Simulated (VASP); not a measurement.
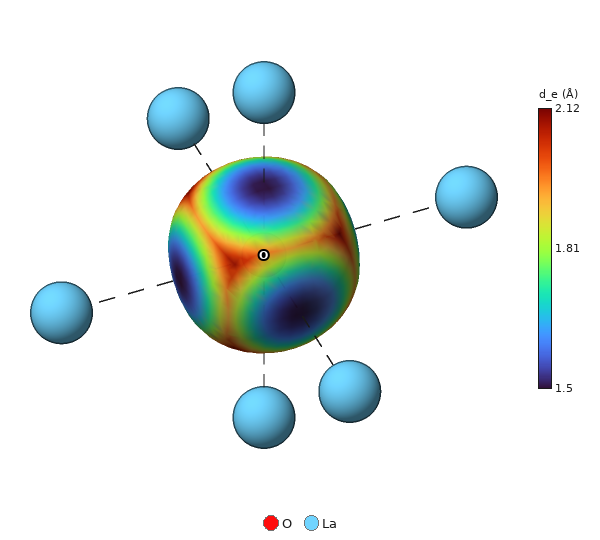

Hirshfeld surface computed for one O atom in LaO in space group Fm-3m, coloured by d_e. Dashed lines lead to the closest neighbours outside.

The surface is where the fragment's share of the procrystal density (the sum of the densities of spherically averaged neutral Hartree-Fock atoms) equals one half. d_i and d_e are the distances from the surface to the nearest nucleus inside and outside. From Rb on the atoms have core potentials, so only their outer electrons count.

Origin of the cell: a cell listed in the Materials Project, as set up for an electronic-structure calculation.

```cif
data_structure
_symmetry_space_group_name_H-M 'P 1'
_symmetry_Int_Tables_number 1
_cell_length_a 5.1421
_cell_length_b 5.1421
_cell_length_c 5.1421
_cell_angle_alpha 90.000
_cell_angle_beta 90.000
_cell_angle_gamma 90.000
_cell_volume 135.96
loop_
_atom_site_label
_atom_site_type_symbol
_atom_site_fract_x
_atom_site_fract_y
_atom_site_fract_z
_atom_site_occupancy
La1 La 0.00000 0.00000 0.00000 1
O1 O 0.50000 0.00000 0.00000 1
La2 La 0.00000 0.50000 0.50000 1
O2 O 0.50000 0.50000 0.50000 1
La3 La 0.50000 0.00000 0.50000 1
O3 O 0.00000 0.00000 0.50000 1
La4 La 0.50000 0.50000 0.00000 1
O4 O 0.00000 0.50000 0.00000 1
```

Q: What is the shortest distance from the fragment to an atom outside it?

A: O–La, 2.57 Å.

Q: How is the surface shared among contacts (nearest atom inside ··· nearest atom outside)?

A: O···La 100 %. The surface faces 6 neighbours with more than 2 % of its area each: 6 La.

Q: Give the size and shape of the surface.

A: It encloses about 6.0 Å³, has an area of about 16 Å² and a globularity of 1.00 (1 for a sphere).

Run time: the PBE single point behind this (2 atoms in its input) needed 53 s of wall time on one MPI rank of Intel Xeon Platinum 8375C (Ice Lake). Command: `mpirun -np 1 vasp_std > vasp.out`. The host was shared, so the time is rough.
